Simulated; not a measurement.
# Two runs on WSi$_{2}$

System: WSi$_{2}$ (9 atoms in the cell).
Method of run 1: DFT PBEsol, scalar-relativistic, plane waves, PAW, no spin polarisation.

The structure derives from a Materials Project entry. Text and figures count atoms from 1; the logs count them from 0 in places.

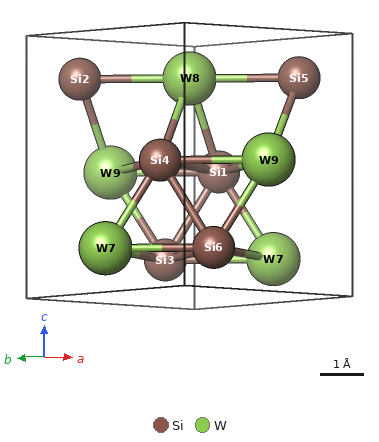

Fig. 1: The structure (ball-and-stick view of the cell of the calculation, seen at an oblique angle; atoms are numbered from 1 in the order of the input). An atom can appear more than once, as a periodic image.

**Input, run 1**
```yaml
crystal:
  lattice:
    - [4.4616844367, 0.0, 0.0]
    - [-2.2308422184, 3.8639320658, 0.0]
    - [0.0, 0.0, 6.2731420963]
  atoms:
    - { symbol: Si, position: [0.8361793875, 0.6723587749, 0.5] }
    - { symbol: Si, position: [0.1638206125, 0.8361793875, 0.8333333333] }
    - { symbol: Si, position: [0.6723587749, 0.8361793875, 0.1666666667] }
    - { symbol: Si, position: [0.1638206125, 0.3276412251, 0.5] }
    - { symbol: Si, position: [0.8361793875, 0.1638206125, 0.8333333333] }
    - { symbol: Si, position: [0.3276412251, 0.1638206125, 0.1666666667] }
    - { symbol: W, position: [0.0, 0.5, 0.1666666667] }
    - { symbol: W, position: [0.5, 0.5, 0.8333333333] }
    - { symbol: W, position: [0.5, 0.0, 0.5] }
basis:
  ecutwfc: 420
kpoints:
  mp_grid: { grid: [12, 12, 6] }
hamiltonian:
  xc: pbesol
scf:
  occupations: { method: gaussian, width: 0.15 }
output:
  forces: true
  stress: true
  eigenvalues: true
```

Launched with:
```bash
dft run input.yaml --threads 2 --pin off --max-ram 5120MiB --backend cpu --events-out ev --progress --plain --runs-dir out
```

Hardware: 2 threads of AMD EPYC (Zen 5), 16 GiB of memory available, shared host.

**Output, shortened to warnings, some set-up lines, iterations and results (run 1)**
```
Basis set: ecut = 420 eV, 2127 PW (Γ), exchange–correlation on 60×60×90 points (8 copies of the dense FFT grid, shifted against one another)
Symmetry: 12 space group operations
k-points: 76 of 864 (time reversal used)
Initial density: superposition of atomic densities (neutral atoms: chi_scale 0, normalization atom), corrected by the library's trained network
[...]
SCF iter   1: F=—  HF=-34501.035497 eV  |F-HF|=—  |Δ(HF+E_count)|=         —  Δρ=9.45e-3  dr2=1.08e-1  ethr=1.77e-3  ⟨swp⟩=7.1  Hψ=14720  notcnv=0
SCF iter   2: F=—  HF=-34501.014059 eV  |F-HF|=—  |Δ(HF+E_count)|=   2.14e-2  Δρ=4.26e-3  dr2=1.23e-2  ethr=1.64e-4  ⟨swp⟩=2.2  Hψ=4428  notcnv=0
SCF iter   3: F=—  HF=-34501.011833 eV  |F-HF|=—  |Δ(HF+E_count)|=   2.23e-3  Δρ=1.21e-3  dr2=6.87e-4  ethr=1.87e-5  ⟨swp⟩=2.0  Hψ=3983  notcnv=0
SCF iter   4: F=—  HF=-34501.011778 eV  |F-HF|=—  |Δ(HF+E_count)|=   5.49e-5  Δρ=1.11e-4  dr2=8.43e-6  ethr=1.04e-6  ⟨swp⟩=2.5  Hψ=5029  notcnv=0
SCF iter   5: F=—  HF=-34501.011872 eV  |F-HF|=—  |Δ(HF+E_count)|=   9.39e-5  Δρ=1.54e-5  dr2=3.37e-7  ethr=1.28e-8  ⟨swp⟩=2.1  Hψ=4475  notcnv=0
SCF iter   6: F=-34501.011872 eV  HF=-34501.011872 eV  |F-HF|=2.39e-9  |Δ(HF+E_count)|=   7.45e-8  Δρ=2.04e-6  dr2=4.00e-9  ethr=1.52e-10  ⟨swp⟩=10.4  Hψ=13778  notcnv=0
SCF 1 converged in 6 iterations: F = -34501.011872 eV  dr2 = 4.00e-9
SCF converged after 6 iterations
Free energy (F): -34501.011872 eV
Harris-Foulkes:  -34501.011872 eV  (|F-HF|=2.39e-9)
Internal energy: -34501.009090 eV  (E = F + TS)
E sigma→0 (E₀):  -34501.010481 eV
Entropy (-TS):   -0.002782 eV (-0.309 meV/atom)
Fermi energy:    19.679769 eV
--- Per-component energies (eV) ---
  E_band       = -105.780716
  E_kinetic    = 1664.077663
  E_local      = -2616.233353  (includes V_loc(G=0)·N_el)
  E_nonlocal   = 167.125975
  E_hartree    = 1058.109159
  E_xc         = -1152.979775
  E_vxc        = -1035.001895  (∫ρ·V_xc dr)
  E_paw        = -28306.257272  (= ΣΔE_a)
  E_vpaw       = -401.965632  (= ΣTr[D̂ρ^β])
  E_aug_tail   = -0.000135  (compensation charges beyond the density's cutoff)
  E_ewald      = -5315.706092
  E_core_change = 0.854740  (= ΣΔE_core)
  E_smearing   = -0.002782  (= −TS)
  E_closure    = 0.000000  (closes the sum)
  Σ components = -34501.011872   (vs F -34501.011872, Δ=0.00e0)
--- Forces (eV/Å), atoms counted from 1 ---
  atom   1  Si    -0.00000000     0.13962015     0.00000000
  atom   2  Si    -0.12091459     0.06981007     0.00000000
  atom   3  Si     0.12091459     0.06981007    -0.00000000
  atom   4  Si     0.00000000    -0.13962015     0.00000000
  atom   5  Si     0.12091459    -0.06981007     0.00000000
  atom   6  Si    -0.12091459    -0.06981007     0.00000000
  atom   7  W     -0.00000000     0.00000000     0.00000000
  atom   8  W      0.00000000     0.00000000    -0.00000000
  atom   9  W     -0.00000000     0.00000000    -0.00000000
  max |Σ_I F_I| component: 9.37e-17 eV/Å
--- Stress (GPa, compression-positive) ---
       26.123244       0.000000      -0.000000
       -0.000000      26.123244      -0.000000
       -0.000000      -0.000000      39.153213
  P = ⅓ Tr σ = 30.4666 GPa (304.666 kbar)
```

Run 2 used a changed input.

**The two runs side by side**

| quantity | run 1 | run 2 |
| --- | --- | --- |
| outcome | converged | converged |
| free energy per atom (eV) | −3833.4458 | −3833.5347 |
| pressure (GPa) | 30.47 | 13.23 |
| volume per atom (Å³) | 12.02 | 12.65 |
| largest force (eV/Å) | 0.140 | 0.009 |
| SCF iterations | 6 | 6 |
| irreducible k-points | 76 | 76 |
| plane waves at Γ | 2127 | 2237 |
| wall time (shared host) | 4.4 s | 4.3 s |

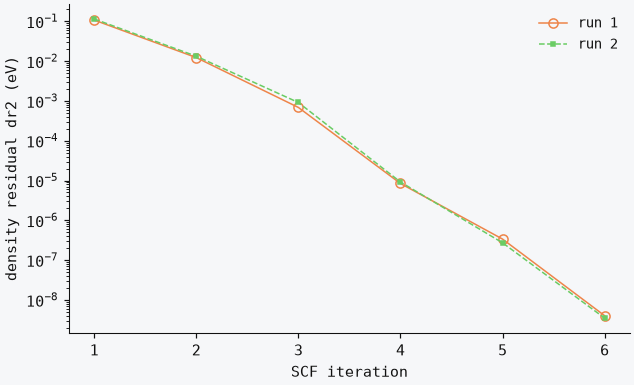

Fig. 2: Convergence of the two runs: density residual dr2 against the SCF iteration. Run 1 takes 6 iterations in all, and run 2 takes 6.

Which change of the input explains these differences?

The change (lines with − go, lines with + come):
```diff
-    - [0.0, 0.0, 6.2731420963]
+    - [0.0, 0.0, 6.6033074698]
```

With the same functional and potentials, run 2 lies 88.9 meV per atom lower. The pressure goes from 30.47 to 13.23 GPa. The largest force goes from 0.140 to 0.009 eV/Å. The volume per atom goes from 12.02 to 12.65 Å³. The number of SCF iterations is the same. The plane waves at Γ go from 2127 to 2237.

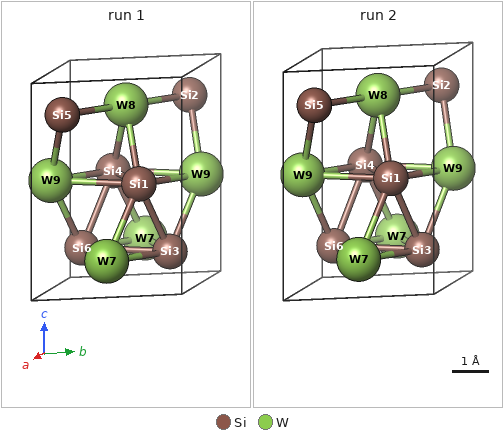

Fig. 3: The two input geometries at one scale (ball-and-stick view of the cell of the calculation, seen slightly off an axis). The atoms keep their places relative to the cell (all moves are under 0.005 Å). The volume changes by +5.3 %, with a = b stay at 4.462 Å, c 6.273 → 6.603 Å (+5.3 %). Among the contacts that change: Si1–Si2 2.444 → 2.539 Å, Si1–W7 2.462 → 2.556 Å.

**Output, shortened to warnings, some set-up lines, iterations and results (run 2)**
```
Basis set: ecut = 420 eV, 2237 PW (Γ), exchange–correlation on 60×60×90 points (8 copies of the dense FFT grid, shifted against one another)
Symmetry: 12 space group operations
k-points: 76 of 864 (time reversal used)
Initial density: superposition of atomic densities (neutral atoms: chi_scale 0, normalization atom), corrected by the library's trained network
[...]
SCF iter   1: F=—  HF=-34501.838083 eV  |F-HF|=—  |Δ(HF+E_count)|=         —  Δρ=9.04e-3  dr2=1.15e-1  ethr=1.77e-3  ⟨swp⟩=7.0  Hψ=14649  notcnv=0
SCF iter   2: F=—  HF=-34501.815033 eV  |F-HF|=—  |Δ(HF+E_count)|=   2.31e-2  Δρ=4.03e-3  dr2=1.33e-2  ethr=1.74e-4  ⟨swp⟩=2.2  Hψ=4267  notcnv=0
SCF iter   3: F=—  HF=-34501.812316 eV  |F-HF|=—  |Δ(HF+E_count)|=   2.72e-3  Δρ=1.20e-3  dr2=9.14e-4  ethr=2.02e-5  ⟨swp⟩=2.1  Hψ=3918  notcnv=0
SCF iter   4: F=—  HF=-34501.812151 eV  |F-HF|=—  |Δ(HF+E_count)|=   1.65e-4  Δρ=1.19e-4  dr2=9.19e-6  ethr=1.38e-6  ⟨swp⟩=2.5  Hψ=5213  notcnv=0
SCF iter   5: F=—  HF=-34501.812118 eV  |F-HF|=—  |Δ(HF+E_count)|=   3.33e-5  Δρ=1.47e-5  dr2=2.72e-7  ethr=1.39e-8  ⟨swp⟩=2.4  Hψ=4800  notcnv=0
SCF iter   6: F=-34501.812118 eV  HF=-34501.812118 eV  |F-HF|=1.36e-9  |Δ(HF+E_count)|=   6.16e-8  Δρ=2.15e-6  dr2=3.48e-9  ethr=1.52e-10  ⟨swp⟩=11.5  Hψ=13893  notcnv=0
SCF 1 converged in 6 iterations: F = -34501.812118 eV  dr2 = 3.48e-9
SCF converged after 6 iterations
Free energy (F): -34501.812118 eV
Harris-Foulkes:  -34501.812118 eV  (|F-HF|=1.36e-9)
Internal energy: -34501.810778 eV  (E = F + TS)
E sigma→0 (E₀):  -34501.811448 eV
Entropy (-TS):   -0.001340 eV (-0.149 meV/atom)
Fermi energy:    18.420796 eV
--- Per-component energies (eV) ---
  E_band       = -168.731286
  E_kinetic    = 1646.215510
  E_local      = -2709.207708  (includes V_loc(G=0)·N_el)
  E_nonlocal   = 163.434710
  E_hartree    = 1078.797017
  E_xc         = -1146.216155
  E_vxc        = -1026.364528  (∫ρ·V_xc dr)
  E_paw        = -28304.690663  (= ΣΔE_a)
  E_vpaw       = -400.403770  (= ΣTr[D̂ρ^β])
  E_aug_tail   = -0.000176  (compensation charges beyond the density's cutoff)
  E_ewald      = -5230.998052
  E_core_change = 0.854740  (= ΣΔE_core)
  E_smearing   = -0.001340  (= −TS)
  E_closure    = 0.000000  (closes the sum)
  Σ components = -34501.812118   (vs F -34501.812118, Δ=0.00e0)
--- Forces (eV/Å), atoms counted from 1 ---
  atom   1  Si     0.00000000    -0.00878911     0.00000000
  atom   2  Si     0.00761159    -0.00439455    -0.00000000
  atom   3  Si    -0.00761159    -0.00439455    -0.00000000
  atom   4  Si    -0.00000000     0.00878911    -0.00000000
  atom   5  Si    -0.00761159     0.00439455     0.00000000
  atom   6  Si     0.00761159     0.00439455     0.00000000
  atom   7  W     -0.00000000     0.00000000    -0.00000000
  atom   8  W      0.00000000    -0.00000000    -0.00000000
  atom   9  W     -0.00000000     0.00000000     0.00000000
  max |Σ_I F_I| component: 8.57e-17 eV/Å
--- Stress (GPa, compression-positive) ---
       15.786428      -0.000000      -0.000000
       -0.000000      15.786428      -0.000000
       -0.000000      -0.000000       8.105180
  P = ⅓ Tr σ = 13.2260 GPa (132.260 kbar)
```

For both runs: Spin–orbit coupling is left out, which matters for W. For run 1: The cell is under a pressure of 30 GPa at this level, so it is not at its volume of zero pressure. For run 2: The cell is under a pressure of 13.2 GPa at this level, so it is not at its volume of zero pressure.
